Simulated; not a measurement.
GdAl2Ge2

The calculation's input:

```
crystal:
  lattice:
    - [3.65873663, -2.14122131, 0.0]
    - [3.65873663, 2.14122131, 0.0]
    - [-0.0261382, 0.0, 6.75874197]
  atoms:
    - { symbol: Al, position: [0.33201399, 0.33201399, 0.85824804] }
    - { symbol: Al, position: [0.66798601, 0.66798601, 0.14175196] }
    - { symbol: Gd, position: [0.0, 0.0, 0.5], spin: 7.6 }
    - { symbol: Ge, position: [0.33265577, 0.33265577, 0.23800659] }
    - { symbol: Ge, position: [0.66734423, 0.66734423, 0.76199341] }
basis:
  ecutwfc: 420
kpoints:
  mp_grid: { grid: [8, 8, 6] }
hamiltonian:
  xc: pbesol
scf:
  occupations: { method: gaussian, width: 0.05 }
  lower_state_search: "off"
output:
  forces: true
  stress: true
  eigenvalues: true
  populations: true
  hubbard: { sites: [{ species: Gd, l: f }] }
  write_density: true
  write_potential: true
  elf: true
  volumetric_format: npy
magnetization:
  spin_polarized: true
relax:
  adjacent_minimum: "off"
  f_tol: 0.005
  max_steps: 80
  cell: { stress_tol: 0.05 }
```

Run with:

```sh
dft run input.yaml --threads 8 --pin off --max-ram 14336MiB --backend cpu --events-out ev --progress --plain --runs-dir out
```

Below, planes, directions and counts refer to the conventional cell (a = 4.23 Å, b = 4.24 Å, c = 6.63 Å, α = 90.00°, β = 90.02°, γ = 120.02°).

The fields are those of the run's last geometry, not of the input's.

Space group P-3m1; a structure from a database of computed crystals, not necessarily the ambient phase; spin-polarised.

Computed with an electronic-structure code, DFT PBEsol, scalar-relativistic, plane waves, PAW.

Q: What will maps of the valence pseudo-density, electron localisation function and spin density show?

A: Al–Ge (2.53 Å): ρ at the midpoint is about 0.36 e/Å³; the ELF peaks at about 0.80 between the atoms.
The spin density sits on Gd: +6.9 μB in one cell of 5 atoms: parallel moments, as they must be, since the calculation's own cell holds one magnetic site. The cell of the calculation (5 atoms) carries 7.1 μB of net spin moment.

Q: Metal or insulator at this level of theory?

A: It has no gap at the Fermi level in this calculation.

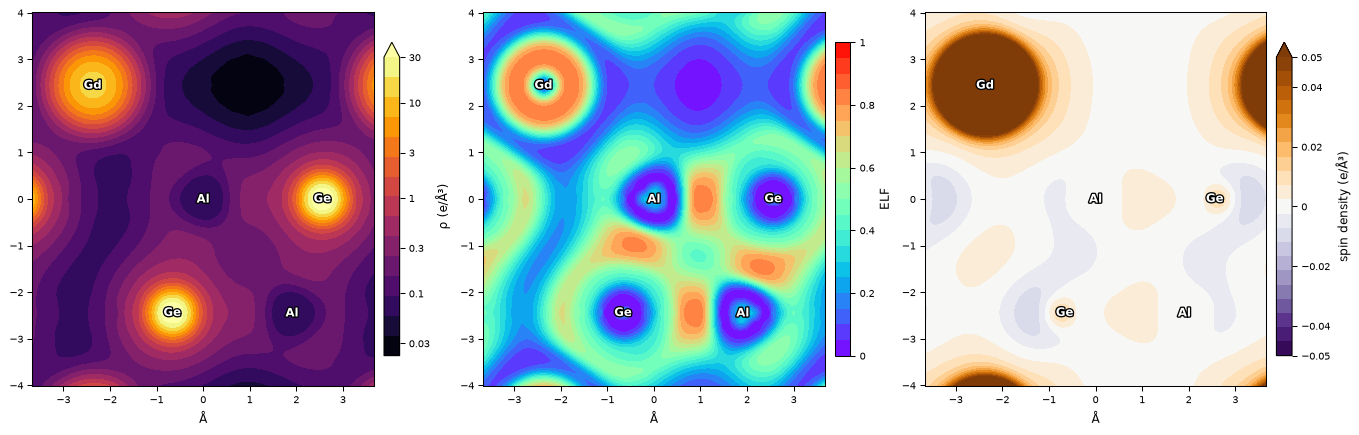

Computed valence pseudo-density, electron localisation function and spin density on the (110) plane of the conventional cell, in this order. 

The density is the valence pseudo-density of a PAW calculation; it isn't the true density close to the nuclei.

Cost: a run of the PBEsol cell relaxation behind this (5 atoms in its input) took 63 s on 8 threads of Arm Neoverse V1, with a peak memory of 1 GiB. The host was shared, and the program was a development build.
